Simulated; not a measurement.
Here is a crystal structure:

```yaml
crystal:
  lattice:
    - [3.05882, 0.00000, 0.00000]
    - [-1.52941, 2.64902, 0.00000]
    - [0.00000, 0.00000, 7.37127]
  atoms:
    - { symbol: Al, position: [0.00000, 0.00000, 0.77795] }
    - { symbol: Al, position: [0.00000, 0.00000, 0.22205] }
    - { symbol: O, position: [0.33333, 0.66667, 0.69945] }
    - { symbol: O, position: [0.66667, 0.33333, 0.30055] }
    - { symbol: O, position: [0.00000, 0.00000, 0.00000] }
```

Describe what this structure looks like.

The solid is Al₂O₃. Space group: P-3m1 (No. 164). Lattice: primitive hexagonal. Cell content: 2 Al, 3 O, that is 1 formula unit. Al is linked to four O in a distorted tetrahedral arrangement at 1.64 to 1.86 Å. O takes two kinds of site: 2d with three Al in a trigonal pyramidal arrangement at 1.86 Å; 1a with two Al in a linear arrangement at 1.64 Å. The contacts within bonding distance build Al2O3 layers parallel to (001).

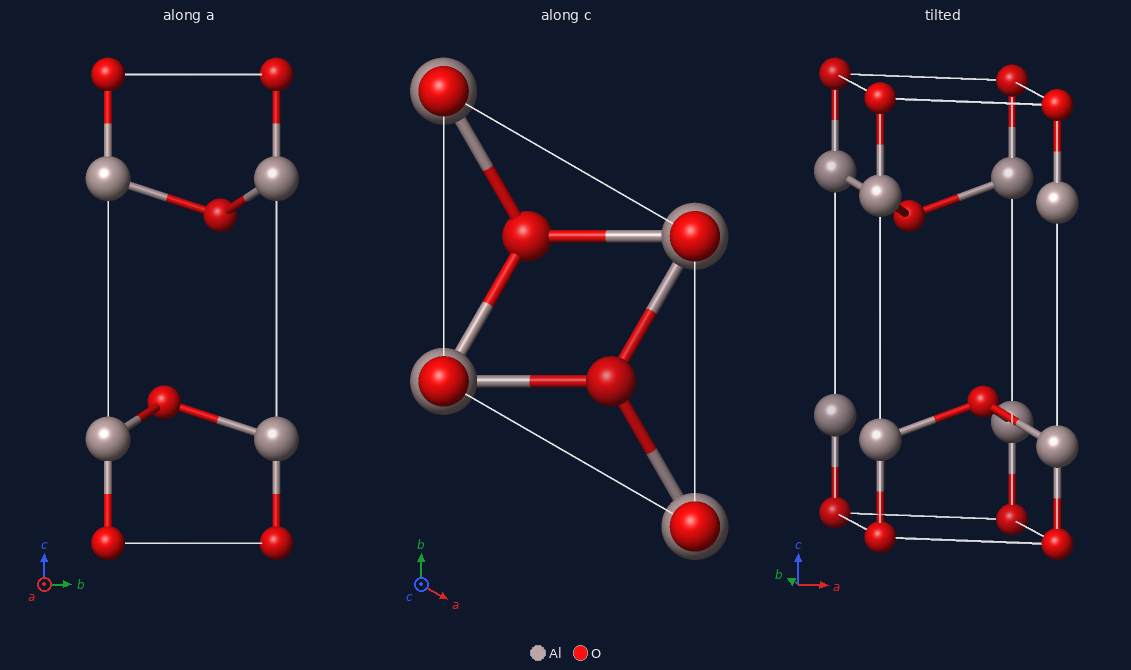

Shown here is a ball-and-stick view of the crystal, taken along the a axis, along the c axis and slightly off an axis. The edges of the conventional unit cell are marked. Colours: aluminium light grey, oxygen red.

The model was built from a structure listed in the Materials Project. The cell was then strained or its atoms displaced on purpose. The program was used for an electronic-structure calculation on it.

At this level of theory the cell isn't at rest (stretched, at -7 GPa and forces up to 1.3 eV/Å), so its distances can differ from those at equilibrium, the more so the softer the solid.

Time and hardware: a run of the LDA single point behind this (5 atoms in its input) took 5.2 s of wall time on one thread of Intel Xeon at 2.5 GHz (Skylake/Cascade Lake), with a peak memory of 0.35 GiB. The command was `dft run input.yaml --threads 1 --pin off --max-ram 2560MiB --backend cpu --events-out ev --progress --plain --runs-dir out`. The host was shared, and the program was a development build.
